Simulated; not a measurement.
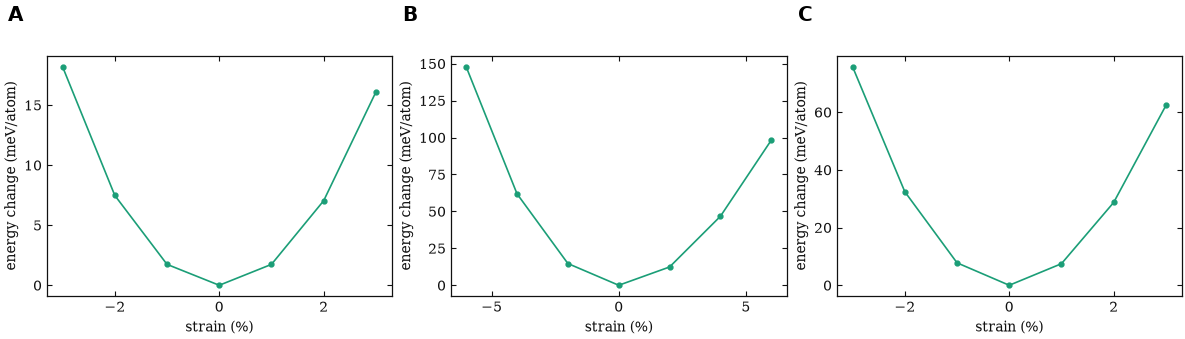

Each panel shows the energy change against strain for one of these solids: CoSn, P6/mmm (No. 191), 16.4 Å³/atom, strain kind biaxial ab; TiCo₂, Fd-3m (No. 227), 11.7 Å³/atom, strain kind isotropic; W, Im-3m (No. 229), 15.7 Å³/atom, strain kind uniaxial a.

Calculation: energy, stress and cell of a relaxed crystal along a series of strains, atoms and what the cell freedom names relaxed within the symmetry; stress is positive in compression; plane waves with PAW datasets, Γ-centred k mesh; energies extrapolated to zero smearing. Level: PBEsol, no spin polarisation.

**Which panel belongs to which solid?**

A is W (energy change from 0.00 meV/atom to 18.19 meV/atom); B is CoSn (energy change from 0 meV/atom to 148 meV/atom); C is TiCo₂ (energy change from 0.00 meV/atom to 75.74 meV/atom).

For CoSn, limits of the calculation: no spin polarisation, a magnetic state may lie lower.

For TiCo₂, limits of the calculation: no spin polarisation, a magnetic state may lie lower.

Timing: 21 timed runs behind this (inputs of 2 to 6 atoms) took 4.2 s to 3.6 min of wall time each (median 72 s), on one thread of AMD EPYC 7R43 (Zen 3) or Intel Xeon at 2.5 GHz (Skylake/Cascade Lake). The hosts were shared, and the program was a development build.
